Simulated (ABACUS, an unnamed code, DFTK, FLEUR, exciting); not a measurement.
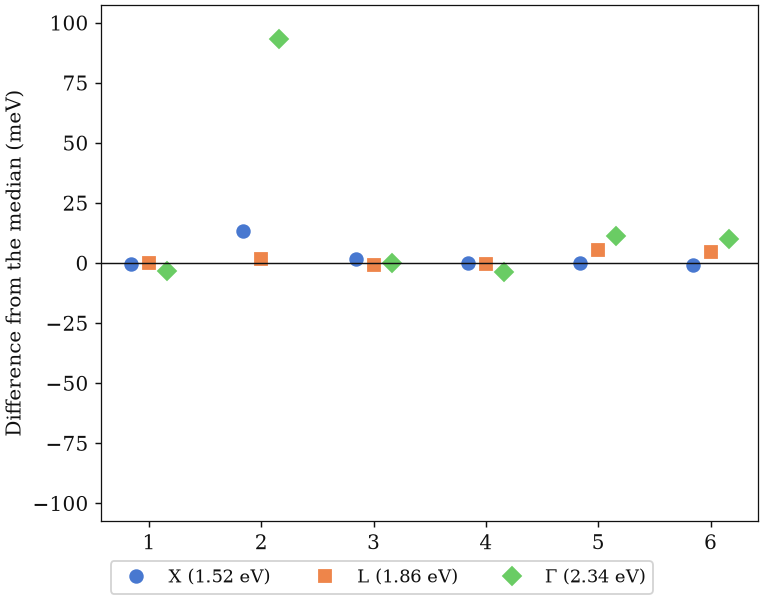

Lowest conduction level at each named k point, counted from the valence-band top at Γ, for zincblende GaP, space group F-43m (No. 216), 2 atoms in the primitive cell, volume scaled by a factor 0.94; cubic a = 5.339 Å. Six runs by five programs used PBE (no spin polarisation, no spin-orbit coupling) on the same cell and 8×8×8 k mesh. The plot shows each result less the median of the plane-wave and all-electron runs, which the legend gives. The cell is at 9 GPa in DFTK.

> The programs are ABACUS, ABACUS LCAO, unnamed-code LAPW, DFTK, FLEUR and exciting. Which number lies farthest out, and which program is it likely to be?

Number 2, off by +93 meV at Γ; it is ABACUS LCAO (local basis). The numbers: 1 ABACUS; 2 ABACUS LCAO; 3 exciting; 4 DFTK; 5 FLEUR; 6 unnamed-code LAPW.

The plane-wave and all-electron programs (DFTK, ABACUS, FLEUR, exciting and unnamed-code LAPW) agree within 15 meV at these points. ABACUS LCAO departs by up to +93 meV (at Γ).

| program | kind | valence electrons | X (eV) | L (eV) | Γ (eV) |
| --- | --- | --- | --- | --- | --- |
| ABACUS | plane waves | 18 | 1.519 | 1.860 | 2.336 |
| ABACUS LCAO | local basis | 18 | 1.533 | 1.862 | 2.433 |
| exciting | all-electron | – | 1.522 | 1.859 | 2.340 |
| DFTK | plane waves | 18 | 1.520 | 1.860 | 2.336 |
| FLEUR | all-electron | – | 1.520 | 1.866 | 2.351 |
| unnamed-code LAPW | all-electron | – | 1.519 | 1.865 | 2.350 |

Settings. PseudoDojo NC SR 0.4.1 PBE standard, 1102 eV cutoff, Fermi-Dirac smearing of 0.05 eV (ABACUS). PseudoDojo NC SR 0.4.1 PBE standard, TZDP LCAO (the cutoffs set its grid) basis, Fermi-Dirac smearing of 0.05 eV (ABACUS 3.10.1). all-electron LAPW+lo, shipped species files, valence relativity iora*, Fermi-Dirac smearing of 0.05 eV (exciting). dojo.nc.sr.pbe.v0_4_1.standard.upf (PBE), 1088 eV cutoff, Fermi-Dirac smearing of 0.05 eV (DFTK 0.8.2). all-electron, Fermi-Dirac smearing of 0.05 eV (FLEUR). all-electron LAPW, Fermi-Dirac smearing of 0.05 eV (unnamed code).

Measured GaP has its conduction bottom near X; the order of its valleys hangs on the functional and the volume. LDA, GGA and most meta-GGA functionals understate gaps. ABACUS LCAO: the atomic orbitals were generated for these runs and aren't a published set. ABACUS LCAO: the basis of atomic orbitals isn't converged, which shifts gaps and empty levels.

Wall times with 2 atoms in the input: PBE single point in the unnamed code, 17 s on one thread. The hosts were shared with other jobs. The unnamed code was a development build.
